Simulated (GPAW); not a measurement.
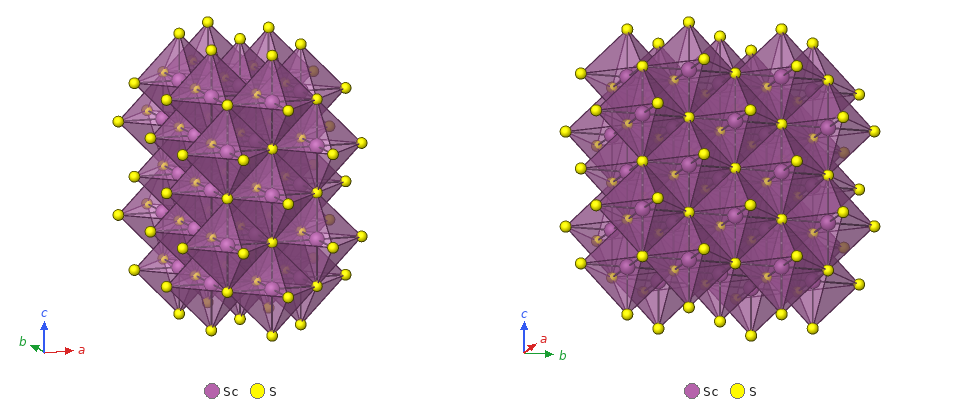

Polyhedra are drawn about Sc (bonds: S–Sc below 2.9 Å); other atoms are plain spheres. Two views of the same piece.

ScS (space group Fm-3m, No. 225): an entry of the Crystallography Open Database, as set up for an electronic-structure calculation.

Sharing among the drawn polyhedra:

```
site       polyhedron  corner-sharing neighbours  edge-sharing  face-sharing  bond (Å)
  Sc  ScS6 octahedron                          6            12             0      2.58
```

They form a three-dimensional framework of corner- and edge-sharing octahedra.

Time and hardware: a run of the PBE single point behind this (2 atoms in its input) took 13 s of wall time on one thread of Intel Xeon Platinum 8488C (Sapphire Rapids). The host was shared with other jobs.
